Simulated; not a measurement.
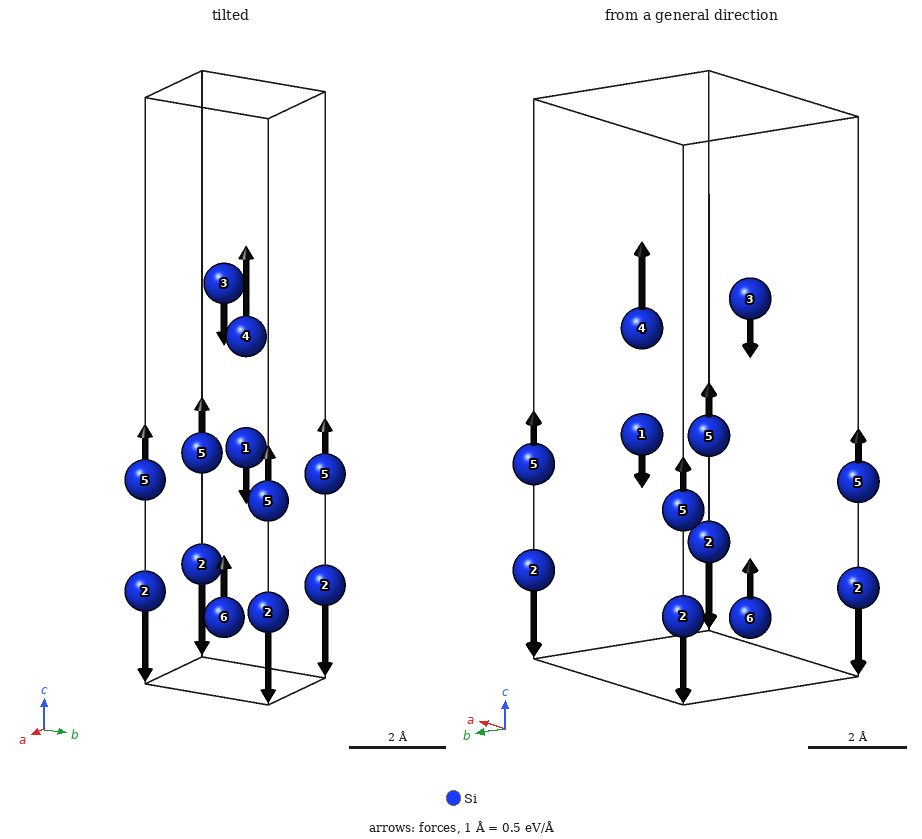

This spheres-only model is shown slightly off an axis and from a general direction. One simulation cell is outlined, and atoms on its boundary appear in each equivalent place. The arrows are the computed forces on the atoms.

System: Si. Level of theory and settings: unnamed code, DFT PBE, scalar-relativistic, plane waves, PAW, a cutoff energy of 420 eV, an 8×8×3 sampling of the Brillouin zone, Gaussian smearing of 0.05 eV, no spin polarisation.

Q: Is the structure at a minimum of the energy?

A: No. The atoms still feel forces of up to about 0.77 eV/Å, far above a usual threshold of 0.01 to 0.03 eV/Å.

Q: On which atom is the force largest?

A: Si2 and Si4, about 0.77 eV/Å.

Starting structure: a measured structure from the Crystallography Open Database. The crystal was then opened or pressed together across a cut. It was run through an electronic-structure code as a DFT input.

Cost: the PBE single point behind this (6 atoms in its input) took 3.7 s on 2 threads of Arm Neoverse V2, with a peak memory of 0.41 GiB. The host was shared, so the time is rough. The program was a development build.
